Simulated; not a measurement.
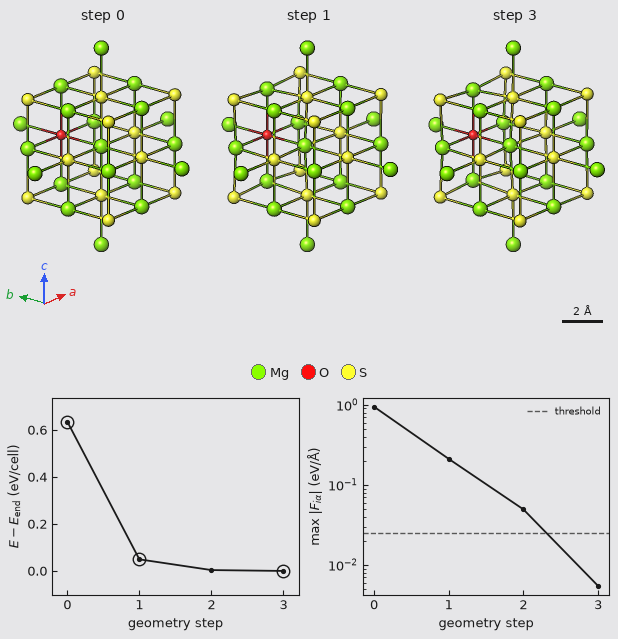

Frames of a relaxation of a defect cell of composition Mg$_{16}$S$_{15}$O, marked on the history of the run. The picture is a ball-and-stick view of the atoms within 5.8 Å of the atom that moves most (axes of the conventional cell (2 times the calculation's cell) (origin shifted)), seen from a free direction. Lengths and directions refer to the drawn axes.

Case: O on a S site (b), charge +0, atoms relaxed at the host's cell.

The calculation used an electronic-structure code, DFT PBE, scalar-relativistic, plane waves, PAW. Settings: plane-wave cutoff 420 eV; k-point mesh 2 × 2 × 2; occupations gaussian; smearing width 0.01 eV; mesh shifted by (0.5, 0.5, 0.5); no spin polarisation; atoms relaxed in a fixed cell; force threshold 0.025 eV/Å; at most 45 steps.

Describe the path.

The largest moves, 0.21 Å, are those of Mg atoms. By element the largest moves are Mg 0.21 Å, S 0.04 Å. O stays in place. The cell stays as it was. Near-neighbour distances that change, for instance: Mg–O 2.615 → 2.403 Å, Mg–S 2.615 → 2.827 Å, Mg–S 2.615 → 2.644 Å, Mg–S 2.615 → 2.592 Å. Bond angles that change, for instance: Mg–S–Mg 90.0° → 81.9°, S–Mg–S 180.0° → 171.9°, Mg–S–Mg 90.0° → 94.7°. After 3 geometry steps the energy has fallen by 0.635 eV per cell of the calculation. Largest force component: 0.95 eV/Å at the start, 0.0055 eV/Å at the end. From step 0 to 1: Mg atoms move most (0.16 Å), energy −0.586 eV per cell of the calculation. From step 1 to 3: Mg atoms move most (0.05 Å), energy −49.4 meV per cell of the calculation.

Cost: the PBE relaxation behind this (32 atoms in its input) needed 8.1 s on 4 threads (processor not recorded). The command was `dft run input.yaml --threads 4 --pin off --max-ram 6144MiB --backend cpu --events-out ev --progress --plain --runs-dir out`. The program was a development build.
